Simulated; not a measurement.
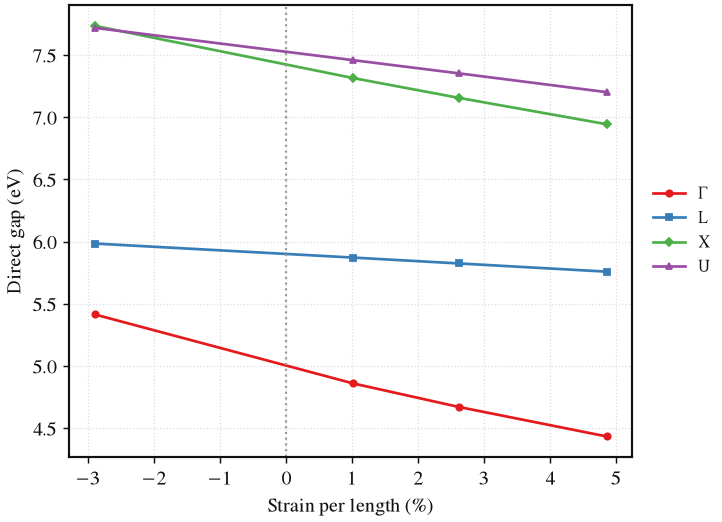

Direct gap at each named k point. The names follow the standardised cell of this lattice; in reduced coordinates of the cell that was run, L is (0.5, 0.5, 0.5), X is (0.5, 0, 0.5) and U is (0.625, 0.25, 0.625). One run is left out (dotted line).

System: rocksalt LiBr, space group Fm-3m, 2 atoms in the primitive cell, relaxed with r2SCAN; unstrained, cubic a = 5.479 Å. All lengths are scaled by the strain listed; symmetry fixes the atoms. Points keep the names and reduced coordinates of the unstrained primitive cell. PBE, built-in PAW set, no spin polarisation, no spin-orbit coupling, 8×8×8 k mesh, 420 eV cutoff.

| strain | Γ (eV) | L (eV) | X (eV) | U (eV) |
| --- | --- | --- | --- | --- |
| −2.9 % | 5.41 | 5.98 | 7.73 | 7.72 |
| +1.02 % | 4.86 | 5.87 | 7.31 | 7.46 |
| +2.62 % | 4.67 | 5.82 | 7.15 | 7.35 |
| +4.86 % | 4.43 | 5.76 | 6.94 | 7.20 |

> What does the missing run, at 0 %, give?

Fits through the other points give 4.99 eV at Γ (a parabola), 5.90 eV at L (a straight line), 7.43 eV at X (a straight line) and 7.53 eV at U (a straight line). The run itself gives 4.99, 5.90, 7.42 and 7.53 eV, within 0.01 eV of the estimates.

Spin-orbit coupling is left out, which matters for Br. LDA, GGA and most meta-GGA functionals understate gaps.

Cost: 5 timed runs behind this (PBE single point; inputs of 2 atoms) took 0.43 to 0.55 s of wall time each (median 0.5 s), on 4 threads of Arm Neoverse V1 or Intel Xeon Platinum 8375C (Ice Lake). Launch command: `dft run input.yaml --threads 4 --pin off --max-ram 5529MiB --backend cpu --events-out ev --progress --plain --runs-dir out`. The hosts were shared, and the program was a development build.
